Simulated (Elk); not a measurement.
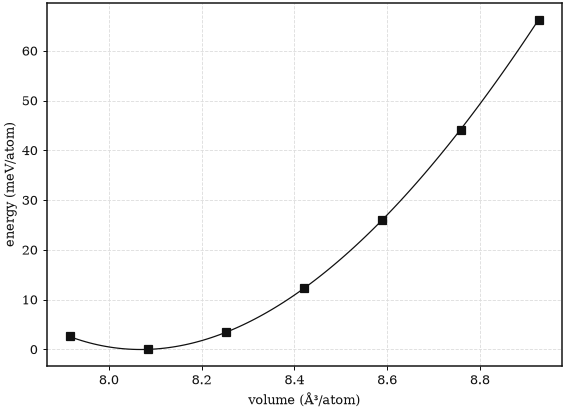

The plot gives the computed energy against volume.

Method: all-electron LAPW DFT, no spin polarisation; energies at scaled volumes of the given cell, shape and fractions fixed, counted from the fit's minimum, third-order Birch-Murnaghan fit (Elk 11.2.3 (patched build)). Level: LDA.

### For which of these solids was it computed?
A. SnS, Fm-3m (No. 225)
B. ZrC, Fm-3m (No. 225)
C. Hf, Fm-3m (No. 225)
D. AlN, Fm-3m (No. 225)

D, AlN: energy from 0.03 meV/atom to 66.23 meV/atom, V0 8.069 Å³/atom, B0 276 GPa. The others give: Hf, energy from 0.71 meV/atom to 90.07 meV/atom, V0 20.77 Å³/atom, B0 122 GPa; SnS, energy from 0.09 meV/atom to 58.29 meV/atom, V0 23.02 Å³/atom, B0 65.6 GPa; ZrC, energy from 0 meV/atom to 117 meV/atom, V0 12.5 Å³/atom, B0 247 GPa.

Timing: 4 timed runs behind this (LDA equation of state) took 94 s to 5.4 min of wall time each, on 2 threads of various AMD EPYC, Arm Neoverse and Intel Xeon processors. Launch command: `OMP_NUM_THREADS=2 elk`. The hosts were shared with other jobs.
